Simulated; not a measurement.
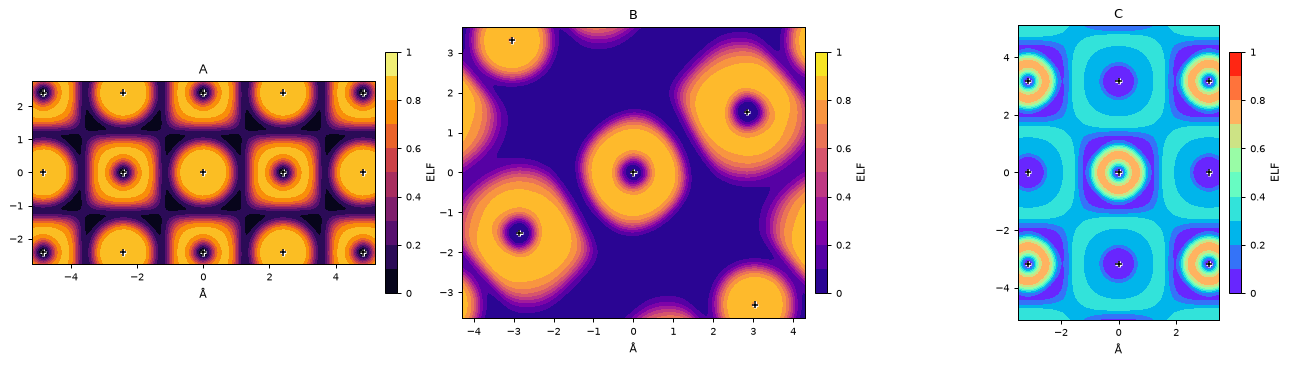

The ELF of 3 systems, each on a plane through atoms (crosses mark nuclei in the plane).

All numbers below come from DFT, PBEsol, PAW with the program's default frozen-core files, scalar-relativistic.

System 1: RbLuS₂, the (11̄0) plane of the conventional cell. Space group P-1; changed on purpose from its base cell (equal xy, yz and zx shear strains of -2 %, PAW files).

```
Rb Lu S
1.0
    -1.96094   -3.43635    0.05452
    -3.99100    0.03991    0.03991
    -1.90785   -1.05602   -7.58119
Rb Lu S
1 1 2
Direct
  0.00000 0.00000 0.00000
  0.50000 0.50000 0.50000
  0.23030 0.23030 0.30910
  0.76970 0.76970 0.69090
```

System 2: ScIn₃, the (101) plane of the conventional cell. Space group R-3m; changed on purpose from its base cell (equal xy, yz and zx shear strains of +1 %, PAW files).

```cif
data_structure
_symmetry_space_group_name_H-M 'P 1'
_symmetry_Int_Tables_number 1
_cell_length_a 6.2759
_cell_length_b 6.2759
_cell_length_c 7.8022
_cell_angle_alpha 90.000
_cell_angle_beta 90.000
_cell_angle_gamma 120.000
_cell_volume 266.13
loop_
_atom_site_label
_atom_site_type_symbol
_atom_site_fract_x
_atom_site_fract_y
_atom_site_fract_z
_atom_site_occupancy
Sc1 Sc 0.00000 0.00000 0.00000 1
Sc2 Sc 0.66667 0.33333 0.33333 1
Sc3 Sc 0.33333 0.66667 0.66667 1
In1 In 0.00000 0.50000 0.00000 1
In2 In 0.66667 0.83333 0.33333 1
In3 In 0.33333 0.16667 0.66667 1
In4 In 0.50000 0.50000 0.00000 1
In5 In 0.16667 0.83333 0.33333 1
In6 In 0.83333 0.16667 0.66667 1
In7 In 0.50000 0.00000 0.00000 1
In8 In 0.16667 0.33333 0.33333 1
In9 In 0.83333 0.66667 0.66667 1
```

System 3: LuN, the (100) plane of the conventional cell. Space group Fm-3m; computed pressure about −13 GPa in this cell.

**Which map belongs to which system?**

Panel A is system 3, LuN: the plane holds Lu and N. Lu–N (2.41 Å): the ELF peaks at about 0.80 in the valence shell of N, 0.7 Å from its nucleus, and is about 0.15 at the midpoint (no shared electron pair shows on this line). Panel B is system 1, RbLuS₂: the plane holds Rb, Lu and S. Rb–S (3.23 Å): the ELF peaks at about 0.85 in the valence shell of S, 0.8 Å from its nucleus, and drops to about 0.05 between the two atoms; a closed-shell, largely ionic contact. Panel C is system 2, ScIn₃: the plane holds Sc and In. Sc–In (3.14 Å): the ELF is about 0.35 at the midpoint.

Run times: 3 timed runs behind this (inputs of 2 to 4 atoms) took 3.5 to 93 s of wall time each, on one thread of Arm Neoverse V2. Launch command of the longest: `dft run input.yaml --threads 1 --pin off --max-ram 4096MiB --backend cpu --events-out ev --progress --plain --runs-dir out`. The hosts were shared, and the program was a development build.
